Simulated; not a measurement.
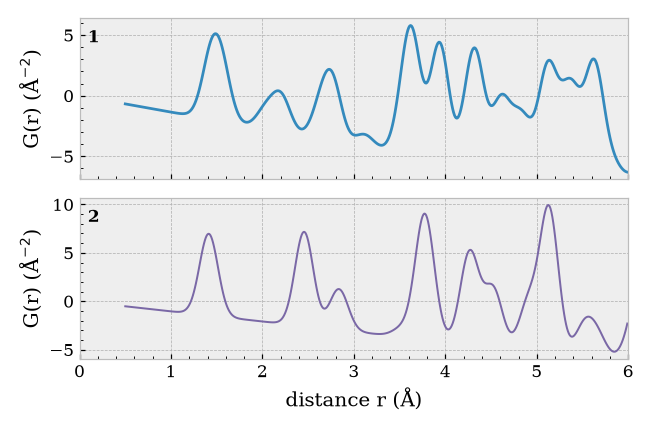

Computed X-ray G(r), with each pair weighted by the product of the atomic numbers (X-ray weights at Q = 0) and a uniform peak width σ = 0.10 Å. No termination ripples are included.

Candidate structures:

A. 
```cif
data_structure
_symmetry_space_group_name_H-M 'I4/mmm'
_symmetry_Int_Tables_number 139
_cell_length_a 3.6487
_cell_length_b 3.6487
_cell_length_c 6.9686
_cell_angle_alpha 90.000
_cell_angle_beta 90.000
_cell_angle_gamma 90.000
_cell_volume 92.77
loop_
_atom_site_label
_atom_site_type_symbol
_atom_site_symmetry_multiplicity
_atom_site_Wyckoff_symbol
_atom_site_fract_x
_atom_site_fract_y
_atom_site_fract_z
_atom_site_occupancy
C1 C 8 h 0.69761 0.69761 0.00000 1
C2 C 2 a 0.00000 0.00000 0.00000 1
```

B. 
```
C
1.0
     2.45586    0.00000    0.00000
    -1.22793    2.12684    0.00000
     0.00000    0.00000   55.21979
C
24
Direct
  0.33333 0.66667 0.69876
  0.00000 0.00000 0.90416
  0.00000 0.00000 0.76250
  0.33333 0.66667 0.76250
  0.00000 0.00000 0.96791
  0.66667 0.33333 0.69876
  0.33333 0.66667 0.90416
  0.66667 0.33333 0.96791
  0.00000 0.00000 0.03209
  0.66667 0.33333 0.23750
  0.66667 0.33333 0.09584
  0.00000 0.00000 0.09584
  0.66667 0.33333 0.30124
  0.33333 0.66667 0.03209
  0.00000 0.00000 0.23750
  0.33333 0.66667 0.30124
  0.66667 0.33333 0.36542
  0.33333 0.66667 0.57083
  0.33333 0.66667 0.42917
  0.66667 0.33333 0.42917
  0.33333 0.66667 0.63458
  0.00000 0.00000 0.36542
  0.66667 0.33333 0.57083
  0.00000 0.00000 0.63458
```

Origins: A, coordinates from a relaxation with DFT PBE, scalar-relativistic, plane waves, PAW; the starting structure was generated, so it need not be a known form of this composition; B, the geometry relaxed with the program, DFT r2SCAN, scalar-relativistic, plane waves, PAW.

Q: Match each curve to its structure.

A: curve 1 is A (C, first clear peaks at 1.49 Å (C–C) and 2.18 Å (C–C)); curve 2 is B (C, first clear peaks at 1.41 Å (C–C) and 2.46 Å (C–C)).

Wall-clock times: PBE cell relaxation (5 atoms), 80 s on one thread; r2SCAN cell relaxation (8 atoms), 8.3 min on 4 threads. The processor wasn't recorded. The times give a sense of scale, and aren't a controlled comparison. The program was a development build.
